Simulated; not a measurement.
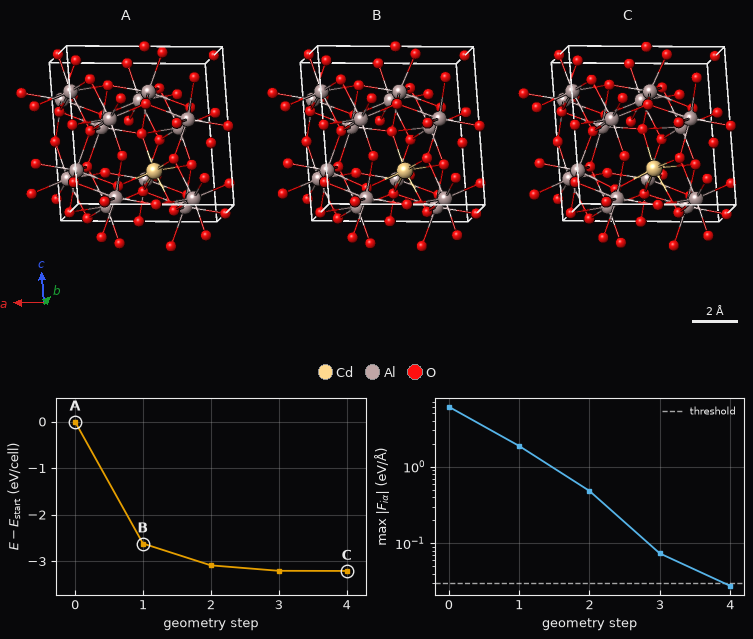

Frames of a relaxation of a defect cell of composition Al15CdO24, marked on the history of the run. A ball-and-stick model of the cell of the calculation (origin shifted), seen from a free direction.

These are results of DFT PBE, scalar-relativistic, plane waves, PAW, not measurements. (plane-wave cutoff 420 eV; k-point mesh 2 × 2 × 2; occupations gaussian; smearing width 0.02 eV; mesh shifted by (0.5, 0.5, 0.5); collinear spin; atoms relaxed in a fixed cell; force threshold 0.03 eV/Å; at most 40 steps)

Describe the path.

After 4 geometry steps the energy has fallen by 3.208 eV per cell of the calculation. The largest force component goes from 6.1 to 0.028 eV/Å. The largest moves, 0.27 Å, are those of O atoms. Largest moves by element: O 0.27 Å, Cd 0.19 Å, Al 0.06 Å. The lattice vectors keep their values. Near-neighbour distances that change, for instance: Cd–O 1.991 → 2.256 Å, Cd–O 1.874 → 2.062 Å, Al–O 1.991 → 1.870 Å, Al–O 1.991 → 1.929 Å. Among the angles between lasting bonds that change: Al–O–Al 132.2° → 143.0°, O–Cd–O 164.2° → 153.6°, Cd–O–Al 132.2° → 122.0°. Cost: 37 s on 8 threads of Arm Neoverse V1 (shared host), peak memory 1.3 GiB. From step 0 to 1: O atoms move most (0.14 Å), energy −2.619 eV per cell of the calculation. From step 1 to 4: the Cd atom moves most (0.16 Å), energy −0.589 eV per cell of the calculation.

| step | E − E(0), meV/atom | largest force component, eV/Å |
| --- | --- | --- |
| 0 | 0.00 | 6.0542 |
| 1 | -65.46 | 1.8652 |
| 2 | -77.18 | 0.4832 |
| 3 | -80.12 | 0.0740 |
| 4 | -80.19 | 0.0279 |

Limits of the set-up: the periodic images lie only 7.1 Å apart, so the values are limited by the cell's size.
